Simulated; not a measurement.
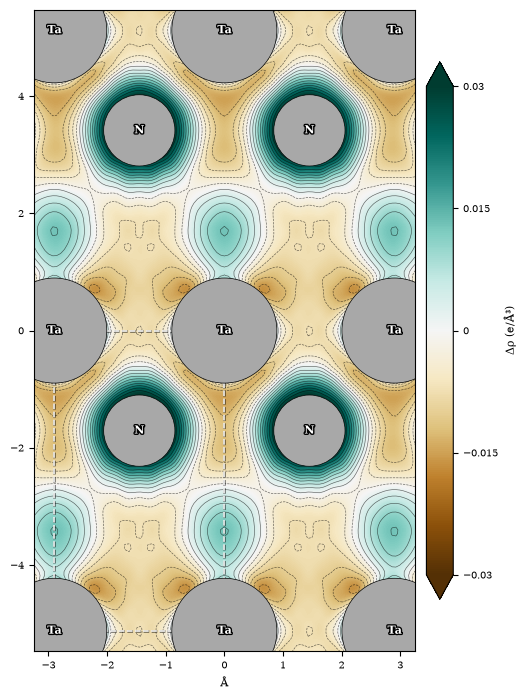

TaN. Difference of the valence pseudo-densities of two functionals at the same geometry, on the (110) plane of the calculation cell: one of PBEsol and r2SCAN less the other.

Both computed with an electronic-structure code (plane waves, PAW), on the same k-point mesh. Grey discs cover the atomic cores.

```xyz
2
Lattice="2.9575 0.0000 0.0000 -1.4787 2.5612 0.0000 0.0000 0.0000 2.9021" Properties=species:S:1:pos:R:3 pbc="T T T"
Ta    0.0000    0.0000    1.4510
N     1.4787    0.8537    0.0000
```

> Which was subtracted from which, and what does the map show?

It is r2SCAN less PBEsol. Against PBEsol, r2SCAN gives less density around Ta (−0.008 e/Å³ on average at 1.2 Å from the nucleus), more density around N (+0.019 e/Å³ on average at 0.8 Å from the nucleus) and a change of −0.009 e/Å³ at the midpoint of Ta–N and −0.007 e/Å³ at the midpoint of Ta–Ta.

Wall-clock times with 2 atoms in the input: PBEsol single point, 1.4 s; r2SCAN single point, 3 s. They ran on 2 threads of Arm Neoverse V2. The times give a sense of scale, and aren't a controlled comparison. The hosts were shared, and the program was a development build.
